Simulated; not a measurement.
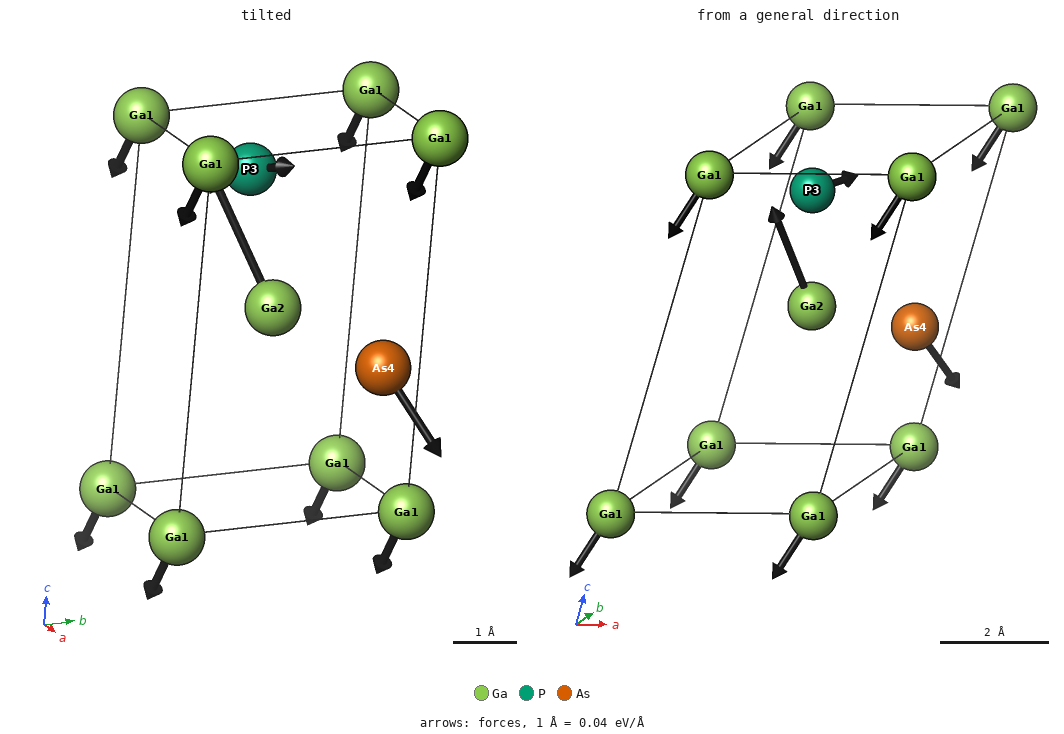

The image is a spheres-only drawing of a crystal, viewed slightly off an axis and from a general direction. Lines trace the edges of the cell (the run's own, in a reduced setting). The arrows are the computed forces on the atoms.

System: Ga2AsP. The calculation used an electronic-structure code, DFT, PBE, plane waves, PAW, with plane waves up to 420 eV, k-points about 0.25 Å⁻¹ apart, Fermi-Dirac smearing of 0.02 eV, no spin polarisation.

Question: Are the atoms in equilibrium?

Answer: No. The atoms still feel forces of up to about 0.077 eV/Å, above a usual threshold of 0.01 to 0.03 eV/Å.

Question: Find the atom with the largest force.

Answer: Ga2, about 0.077 eV/Å.

Question: Give the mean magnitude of the force by element.

Answer: Mean magnitudes: about Ga 0.059 eV/Å, As 0.053 eV/Å, P 0.024 eV/Å.

Source of the structure: a structure listed in the Materials Project. The cell was then strained or its atoms displaced on purpose. The program was used for an electronic-structure calculation on it.

Time and hardware: the PBE single point behind this (4 atoms in its input) needed 3.1 s of wall time on 4 threads of AMD EPYC 9R45 (Zen 5), with a peak memory of 0.63 GiB. The host was shared, and the program was a development build.
